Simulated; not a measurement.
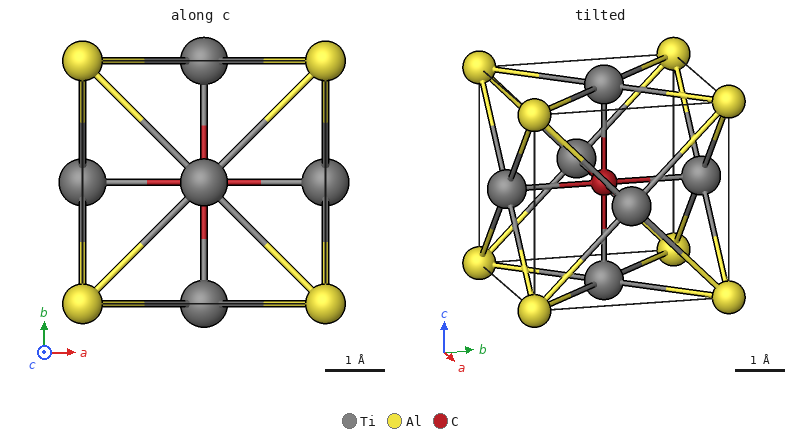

The figure gives a ball-and-stick picture of the atoms, viewed along the c axis and slightly off an axis. Lines trace the edges of the simulation cell.

Input file:
```yaml
crystal:
  lattice:
    - [4.1826354014, 0.0, 0.0]
    - [0.0, 4.1826354014, 0.0]
    - [0.0, 0.0, 4.1826354014]
  atoms:
    - { symbol: Ti, position: [0.5, 0.5, 0.0] }
    - { symbol: Ti, position: [0.5, 0.0, 0.5] }
    - { symbol: Ti, position: [0.0, 0.5, 0.5] }
    - { symbol: Al, position: [0.0, 0.0, 0.0] }
    - { symbol: C, position: [0.5, 0.5, 0.5] }
basis:
  ecutwfc: 420
kpoints:
  mp_grid: { grid: [10, 10, 10] }
hamiltonian:
  xc: pbe
scf:
  occupations: { method: fermi_dirac, width: 0.15 }
output:
  forces: true
  stress: true
  eigenvalues: true
elastic:
  mode: relaxed_ion
  amplitude: 0.005
  stencil: two_point
```
Run as:
```sh
dft run input.yaml --threads 1 --pin off --max-ram 2560MiB --backend cpu --events-out ev --progress --plain --runs-dir out
```

Electronic-structure method: unnamed code, DFT PBE, scalar-relativistic, plane waves, PAW. Parameters: cutoff 420 eV, the zone sampled with 10×10×10 points, Fermi-Dirac smearing of 0.15 eV, no spin polarisation.

Question: How large a gap does the method give, if there is one?

Answer: No gap: in this calculation bands cross the Fermi level.

Question: Under what pressure is the structure?

Answer: The computed pressure is 0.0 GPa, close to zero.

Its origin is a structure listed in the Materials Project. Earlier steps of the study may have refined or changed the cell and positions. It was run through an electronic-structure code as a DFT input.

Cost: the PBE elastic-constant run behind this (5 atoms in its input) needed 95 s of wall time on one thread of Arm Neoverse V2, with a peak memory of 0.6 GiB. The host was shared with other jobs. The program was a development build.
